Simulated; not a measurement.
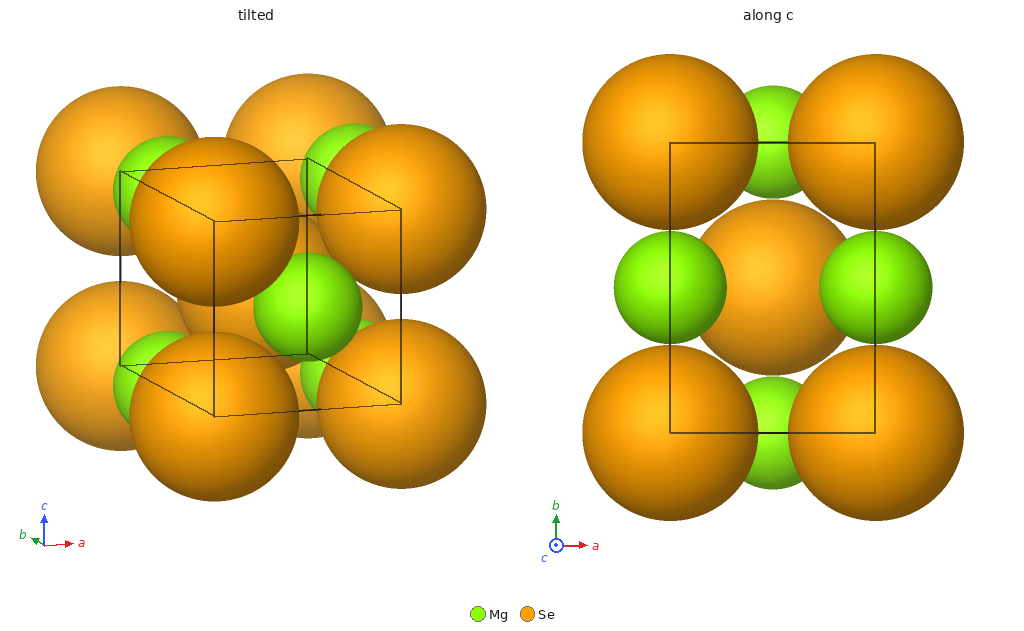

The crystal in a space-filling representation, seen slightly off an axis and along the c axis. The edges of the conventional unit cell are marked.

MgSe, space group Imm2 (No. 44), a = 3.85 Å, b = 5.45 Å, c = 3.85 Å, α = 90.00°, β = 90.00°, γ = 90.00°.

The calculation used DFT PBE, scalar-relativistic, plane waves, PAW, with a basis cut at 420 eV, k-points about 0.25 Å⁻¹ apart, Gaussian smearing of 0.05 eV, no spin polarisation.

Question: How large a gap does the method give, if there is one?

Answer: A semiconductor at this level, with a gap of 1.83 eV on the k-mesh (the true edges may lie between mesh points, so the gap can be somewhat smaller).

Question: Give the pressure and its sign.

Answer: The computed pressure is 2.4 GPa (compressed: it would expand).

The structure comes from a structure as deposited in the Crystallography Open Database. The cell was then strained or its atoms displaced on purpose. It went into a calculation with the program.

Cost: the PBE single point behind this (2 atoms in its input) took 7.8 s of wall time on one thread of Arm Neoverse V1, with a peak memory of 0.35 GiB. The host was shared, and the program was a development build.
